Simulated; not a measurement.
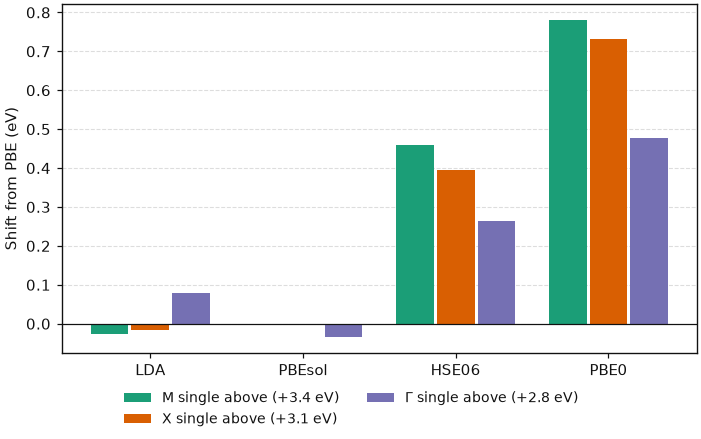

Levels near the Fermi level of Bi, space group C2/m (No. 12), 2 atoms in the primitive cell (a = 4.69 Å, b = 4.69 Å, c = 3.36 Å, α = 106.21°, β = 106.21°, γ = 83.84°), a metal, by five methods on one cell, as shifts from PBE. Each level is counted from the Fermi level of its run and named by k point, degeneracy (spin aside) and side; the legend gives its PBE energy. In reduced coordinates of the cell that was run, M is (−0.5, 0, 0) and X is (−0.5, 0.5, 0).

### Which method departs most from PBE, and how?

PBE0: it moves M single above by +0.78 eV, X single above by +0.73 eV and Γ single above by +0.48 eV.

| method | M single above (eV) | X single above (eV) | Γ single above (eV) |
| --- | --- | --- | --- |
| LDA | 3.38 | 3.13 | 2.85 |
| PBE | 3.41 | 3.14 | 2.77 |
| PBEsol | 3.41 | 3.14 | 2.74 |
| HSE06 | 3.87 | 3.54 | 3.04 |
| PBE0 | 4.19 | 3.88 | 3.25 |

Settings. LDA: built-in PAW, 6×6×9 k mesh, 420 eV cutoff, Fermi-Dirac smearing of 0.05 eV. PBE: built-in PAW, 6×6×9 k mesh, 420 eV cutoff, Fermi-Dirac smearing of 0.05 eV. PBEsol: built-in PAW, 6×6×9 k mesh, 420 eV cutoff, Fermi-Dirac smearing of 0.05 eV. HSE06: built-in PAW, 4×4×5 k mesh in the self-consistent step, 420 eV cutoff, Fermi-Dirac smearing of 0.05 eV. PBE0: built-in PAW, 4×4×6 k mesh, 420 eV cutoff, Fermi-Dirac smearing of 0.05 eV. No run carries moments or holds spin-orbit coupling.

Spin-orbit coupling is left out, which matters for Bi. This isn't the form of Bi at room conditions, which is rhombohedral. LDA, PBEsol, HSE06 and PBE0: the PAW data sets were made with another functional. HSE06: the k mesh is coarse, so the values aren't converged, least of all with exact exchange. PBE0: the k mesh is thin for exact exchange. PBE0: unscreened exact exchange wrongly thins out the states at the Fermi level of a metal. The meshes or smearings differ, which moves the Fermi levels.

Timing: 5 timed runs behind this (inputs of 2 atoms) needed 3.1 to 36 s of wall time each (median 11 s), on 2 threads of various AMD EPYC, Arm Neoverse and Intel Xeon processors, plus one NVIDIA H100 GPU for one of the runs. Among them: PBE single point, 3.1 s on 2 threads; PBEsol band structure, 9.6 s on 2 threads; LDA single point, 11 s on 2 threads; PBE0 single point, 26 s on one NVIDIA H100 GPU, with 2 threads. The times give a sense of scale, and aren't a controlled comparison. The hosts were shared with other jobs. The program was a development build.
